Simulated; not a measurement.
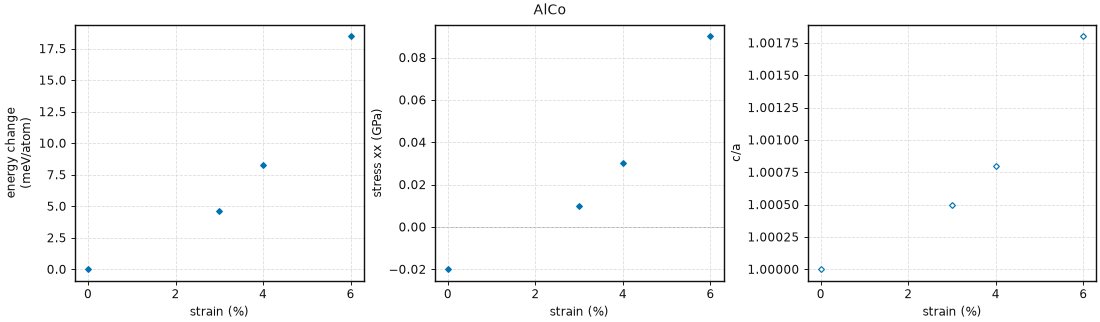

The picture above shows the energy change, stress xx and c/a against strain for AlCo, space group Pm-3m (No. 221).

Cell as given: a = 2.852 Å, b = 2.852 Å, c = 2.852 Å, α = 90.00°, β = 90.00°, γ = 90.00°; 2 atoms.

Calculation: energy, stress and cell of a relaxed crystal along a series of strains, atoms and what the cell freedom names relaxed within the symmetry; stress is positive in compression; plane waves with PAW datasets, Γ-centred k mesh; energies extrapolated to zero smearing. Level: PBE, no spin polarisation.

| setting | value |
| --- | --- |
| wave cutoff | 420 eV |
| k mesh | 18×18×18 |
| occupations | Gaussian |
| smearing width | 0.1 eV |
| strain kind | shear ca |
| cell freedom | cell held, c moved along a by strain times its height |

The points at strain 1 % and 2 % are left out of the plot. What values does the calculation give there?

```csv
strain (%),energy change (meV/atom),stress xx (GPa),c/a
1,0.52,-0.02,1.0000
2,2.07,-0.01,1.0002
```

Note: no spin polarisation, a magnetic state may lie lower.

Run times: 6 timed runs behind this (PBE single point; inputs of 2 atoms) took 2.5 to 23 s of wall time each (median 17 s), on one thread of AMD EPYC 7R13 (Zen 3). Launch command: `dft run input.yaml --threads 1 --pin off --max-ram 2560MiB --backend cpu --events-out ev --progress --plain --runs-dir out`. The hosts were shared, and the program was a development build.
